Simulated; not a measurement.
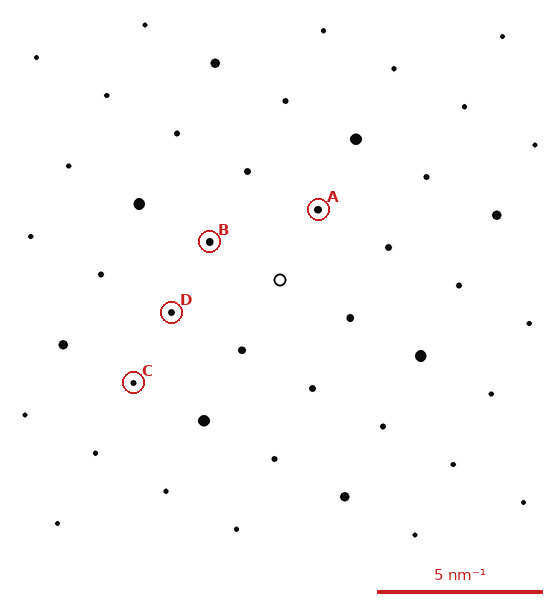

Simulated selected-area electron diffraction pattern (300 kV, kinematic approximation, thin crystal, B = 0.5 Å² for all atoms). The zone axis points towards the electron source and the pattern is seen from the source side.

W3N4, space group Pm-3m (No. 221), a = 4.12 Å. Structure: the input geometry of an electronic-structure calculation (not necessarily at equilibrium).

Spot A is indexed -1 0 0 and spot B 0 -1 0.

Q: What are the indices of the remaining marked spots?

A: C = −2A + B = 2 -1 0 (d = 1.843 Å). D = −A + B = 1 -1 0 (d = 2.915 Å).

Q: Give [uvw].

A: The cross product of A and B is parallel to [001]; every spot obeys hu + kv + lw = 0.

Q: What are the spacings of A and B and the angle between them?

A: d(A) = 4.122 Å, d(B) = 4.122 Å, and the angle is 90.0°.

The run behind this (7 atoms in its input) took 6 s of wall time on 2 threads (processor not recorded). The program was a development build.
